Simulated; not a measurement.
# Calculations on Si16C15 and related structures

**1. Relaxation**

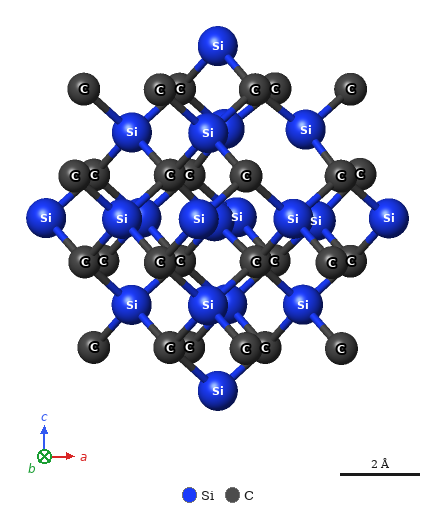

A defect cell of composition Si₁₆C₁₅ (cell charge +3), before the relaxation. The picture is a ball-and-stick view of the atoms within 5.0 Å of the atom that moves most (axes of the conventional cell (2 times the calculation's cell)), seen from a free direction. Lengths and directions refer to the drawn axes.

Case: C vacancy (site a), charge +3, atoms relaxed at the host's cell.

All numbers below come from DFT PBE, scalar-relativistic, plane waves, PAW.

Input file:
```yaml
crystal:
  lattice:
    - [-4.3797259407, -4.3797259407, 4.3797259407]
    - [4.3797259407, -4.3797259407, -4.3797259407]
    - [4.3797259407, 4.3797259407, 4.3797259407]
  atoms:
    - { symbol: Si, position: [0.25, 0.7660471784, 0.25], spin: 0.25 }
    - { symbol: Si, position: [0.0013942591, 0.750663323, 0.500663323] }
    - { symbol: Si, position: [0.5160471784, 0.5, 0.25], spin: 0.25 }
    - { symbol: Si, position: [0.25, 0.5, 0.5160471784], spin: 0.25 }
    - { symbol: Si, position: [-0.000663323, 0.5, 0.7507309361] }
    - { symbol: Si, position: [0.7492690639, 0.7486057409, 0.7492690639] }
    - { symbol: Si, position: [0.500663323, 0.750663323, 0.0013942591] }
    - { symbol: Si, position: [-0.000663323, 0.0007309361, 0.25] }
    - { symbol: Si, position: [0.7507309361, 0.249336677, 0.25] }
    - { symbol: Si, position: [0.500663323, 0.2513942591, 0.500663323] }
    - { symbol: Si, position: [0.25, 0.249336677, 0.7507309361] }
    - { symbol: Si, position: [-0.0160471784, 0.2339528216, -0.0160471784], spin: 0.25 }
    - { symbol: Si, position: [0.7507309361, 0.5, -0.000663323] }
    - { symbol: Si, position: [0.7492690639, -0.0007309361, 0.4986057409] }
    - { symbol: Si, position: [0.4986057409, -0.0007309361, 0.7492690639] }
    - { symbol: Si, position: [0.25, 0.0007309361, -0.000663323] }
    - { symbol: C, position: [-0.0006933166, 0.5, 0.4980694848] }
    - { symbol: C, position: [0.4980694848, 0.2493066834, 0.25] }
    - { symbol: C, position: [0.25, 0.2493066834, 0.4980694848] }
    - { symbol: C, position: [0.0019305152, 0.2519305152, 0.7512371985] }
    - { symbol: C, position: [0.75, 0.5, 0.75] }
    - { symbol: C, position: [0.4980694848, 0.5, -0.0006933166] }
    - { symbol: C, position: [0.9993066834, 0.7480694848, 0.25] }
    - { symbol: C, position: [0.75, 0.0, 0.25] }
    - { symbol: C, position: [0.5006933166, -0.0012371985, 0.5006933166] }
    - { symbol: C, position: [0.25, 0.0, 0.75] }
    - { symbol: C, position: [0.0019305152, 0.0012371985, 0.0019305152] }
    - { symbol: C, position: [0.7512371985, 0.2519305152, 0.0019305152] }
    - { symbol: C, position: [0.7487628015, 0.7506933166, 0.5006933166] }
    - { symbol: C, position: [0.5006933166, 0.7506933166, 0.7487628015] }
    - { symbol: C, position: [0.25, 0.7480694848, -0.0006933166] }
  host:
    lattice:
      - [0.0, 2.1898629703, 2.1898629703]
      - [2.1898629703, 0.0, 2.1898629703]
      - [2.1898629703, 2.1898629703, 0.0]
    atoms:
      - { symbol: Si, position: [0.25, 0.25, 0.25] }
      - { symbol: C, position: [0.0, 0.0, 0.0] }
total_charge: 3
basis:
  ecutwfc: 420
  xc_grid: 2
kpoints:
  mp_grid: { grid: [2, 2, 2], shift: [0.5, 0.5, 0.5] }
hamiltonian:
  xc: pbe
scf:
  occupations: { method: gaussian, width: 0.01 }
output:
  forces: true
  stress: false
  eigenvalues: true
  populations: true
  charged_corrections:
    defect_position: [0.25, 0.5, 0.25]
    epsilon: [[10.3878, 0.0, 0.0], [0.0, 10.3878, 0.0], [0.0, 0.0, 10.3878]]
  write_density: true
  write_potential: true
  elf: true
  volumetric_format: npy
magnetization:
  spin_polarized: true
relax:
  adjacent_minimum: "off"
  f_tol: 0.025
  max_steps: 45
```

Command:
```bash
dft run input.yaml --threads 4 --pin off --max-ram 6144MiB --backend cpu --events-out ev --progress --plain --runs-dir out
```

Q: What does the optimiser find from here?

A: Over 3 accepted moves (4 points after the start) the energy falls by 0.242 eV per cell of the calculation. The largest force component goes from 0.47 to 0.01 eV/Å. 1 step only repeated the SCF at the same geometry. The largest moves, 0.12 Å, are those of Si1, Si3, Si4 and Si12. Si12 goes along [−1 −1 −1]. Largest moves by element: Si 0.12 Å, C 0.01 Å. The lattice vectors keep their values. Among the contacts that change: Si12–C20 1.861 → 1.839 Å, Si10–C21 1.890 → 1.881 Å, Si10–C25 1.917 → 1.924 Å. Bond angles that change, for instance: Si6–C27–Si12 105.5° → 102.0°, C17–Si4–C19 113.1° → 115.8°. The run took 38 s on 4 threads of Arm Neoverse V1, with other jobs on the host, peak memory 0.91 GiB.

After the run, drawn alike:

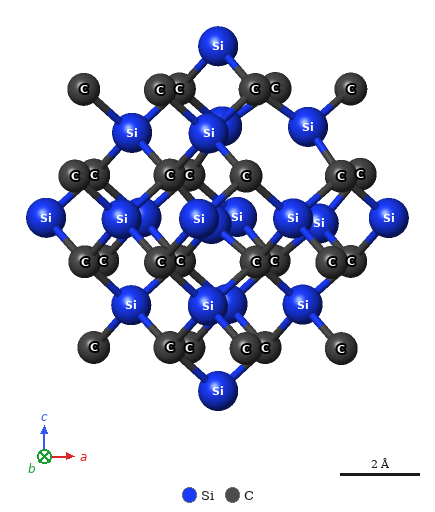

Limits of the set-up: the k-point mesh is coarse for a cell with partly filled bands; the periodic images lie only 7.6 Å apart, so the values are limited by the cell's size; the cell is charged, on a uniform background, and energies carry no finite-size correction.

**2. Relaxation**

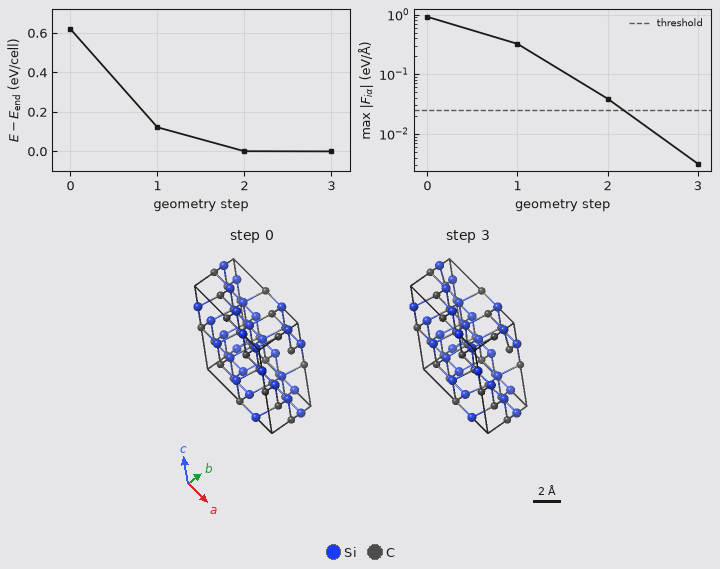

First and last geometry of a relaxation of a defect cell of composition Si15C16, with the history of the run. The picture is a ball-and-stick view of the cell of the calculation (origin shifted), seen slightly off an axis.

Case: Si vacancy (site d), charge +0, atoms relaxed at the host's cell.

All numbers below come from an electronic-structure code, DFT PBE, scalar-relativistic, plane waves, PAW.

The input:
```yaml
crystal:
  lattice:
    - [-4.3797259407, -4.3797259407, 4.3797259407]
    - [4.3797259407, -4.3797259407, -4.3797259407]
    - [4.3797259407, 4.3797259407, 4.3797259407]
  atoms:
    - { symbol: Si, position: [0.0, 0.75, 0.5] }
    - { symbol: Si, position: [0.5, 0.5, 0.25] }
    - { symbol: Si, position: [0.25, 0.5, 0.5] }
    - { symbol: Si, position: [0.0, 0.5, 0.75] }
    - { symbol: Si, position: [0.75, 0.75, 0.75] }
    - { symbol: Si, position: [0.5, 0.75, 0.0] }
    - { symbol: Si, position: [0.0, 0.0, 0.25] }
    - { symbol: Si, position: [0.75, 0.25, 0.25] }
    - { symbol: Si, position: [0.5, 0.25, 0.5] }
    - { symbol: Si, position: [0.25, 0.25, 0.75] }
    - { symbol: Si, position: [0.0, 0.25, 0.0] }
    - { symbol: Si, position: [0.75, 0.5, 0.0] }
    - { symbol: Si, position: [0.75, 0.0, 0.5] }
    - { symbol: Si, position: [0.5, 0.0, 0.75] }
    - { symbol: Si, position: [0.25, 0.0, 0.0] }
    - { symbol: C, position: [0.25, 0.5, 0.25], spin: 0.5 }
    - { symbol: C, position: [0.0, 0.5, 0.5] }
    - { symbol: C, position: [0.5, 0.25, 0.25] }
    - { symbol: C, position: [0.25, 0.25, 0.5] }
    - { symbol: C, position: [0.0, 0.25, 0.75] }
    - { symbol: C, position: [0.75, 0.5, 0.75] }
    - { symbol: C, position: [0.5, 0.5, 0.0] }
    - { symbol: C, position: [1.0, 0.75, 0.25], spin: 0.5 }
    - { symbol: C, position: [0.75, 0.0, 0.25] }
    - { symbol: C, position: [0.5, 0.0, 0.5], spin: 0.5 }
    - { symbol: C, position: [0.25, 0.0, 0.75] }
    - { symbol: C, position: [0.0, 0.0, 0.0] }
    - { symbol: C, position: [0.75, 0.25, 0.0] }
    - { symbol: C, position: [0.75, 0.75, 0.5] }
    - { symbol: C, position: [0.5, 0.75, 0.75] }
    - { symbol: C, position: [0.25, 0.75, 0.0], spin: 0.5 }
  host:
    lattice:
      - [0.0, 2.1898629703, 2.1898629703]
      - [2.1898629703, 0.0, 2.1898629703]
      - [2.1898629703, 2.1898629703, 0.0]
    atoms:
      - { symbol: Si, position: [0.25, 0.25, 0.25] }
      - { symbol: C, position: [0.0, 0.0, 0.0] }
basis:
  ecutwfc: 420
  xc_grid: 2
kpoints:
  mp_grid: { grid: [2, 2, 2], shift: [0.5, 0.5, 0.5] }
hamiltonian:
  xc: pbe
scf:
  occupations: { method: gaussian, width: 0.01 }
output:
  forces: true
  stress: false
  eigenvalues: true
  populations: true
  charged_corrections:
    defect_position: [0.25, 0.75, 0.25]
    epsilon: [[10.3878, 0.0, 0.0], [0.0, 10.3878, 0.0], [0.0, 0.0, 10.3878]]
  write_density: true
  write_potential: true
  elf: true
  volumetric_format: npy
magnetization:
  spin_polarized: true
relax:
  adjacent_minimum: "off"
  f_tol: 0.025
  max_steps: 45
```

Run as
```bash
dft run input.yaml --threads 4 --pin off --max-ram 6144MiB --backend cpu --events-out ev --progress --plain --runs-dir out
```

Question: Read the history and describe the run.

Answer: It converged. The largest moves, 0.18 Å, are those of C16, C23, C25 and C31. C23 goes along −a. Largest moves by element: C 0.18 Å, Si 0.02 Å. The cell stays as it was. Some distances before and after: Si11–C16 1.896 → 1.854 Å, Si11–C27 1.896 → 1.912 Å, Si10–C19 1.896 → 1.891 Å. Among the angles between lasting bonds that change: C16–Si11–C27 109.5° → 103.5°, Si2–C16–Si3 109.5° → 114.6°, C16–Si11–C20 109.5° → 112.0°. Over 3 geometry steps the energy falls by 0.620 eV per cell of the calculation. Largest force component: 0.92 eV/Å at the start, 0.0032 eV/Å at the end. Cost: 25 s on 4 threads of Arm Neoverse V1, on a shared host, peak memory 0.91 GiB.

Limits of the set-up: the k-point mesh is coarse for a cell with partly filled bands; the periodic images lie only 7.6 Å apart, so the values are limited by the cell's size.

**3. Defect**

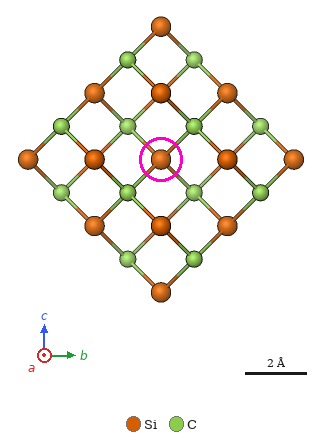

Perfect SiC. A ball-and-stick model of the atoms within 4.6 Å of one point, in a slice 5.0 Å thick across the line of sight, seen along the a axis.

All numbers below come from an electronic-structure code, DFT PBE, scalar-relativistic, plane waves, PAW. (plane-wave cutoff 420 eV; k-point mesh 2 × 2 × 2; occupations gaussian; smearing width 0.01 eV; mesh shifted by (0.5, 0.5, 0.5); collinear spin) The cell is small and the k-mesh coarse, so the numbers are rough. A uniform background neutralises the charged cell. The axes drawn are those of the host's conventional cell.

A silicon atom is taken out (a vacancy) at the ringed place, in charge state −3. The supercell has 32 sites, and the atoms are relaxed at the host's cell.

Predict the relaxed surroundings of the defect.

Around the empty Si site the host had 4 C at 1.90 Å; after relaxation the nearest atoms are 4 C at 2.06 Å. Of the host's atoms, a carbon atom moves furthest from its site, by 0.16 Å.

The relaxed defect, seen from the same direction:

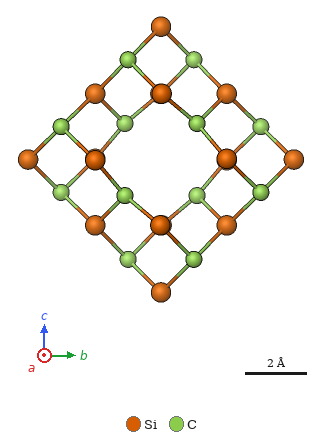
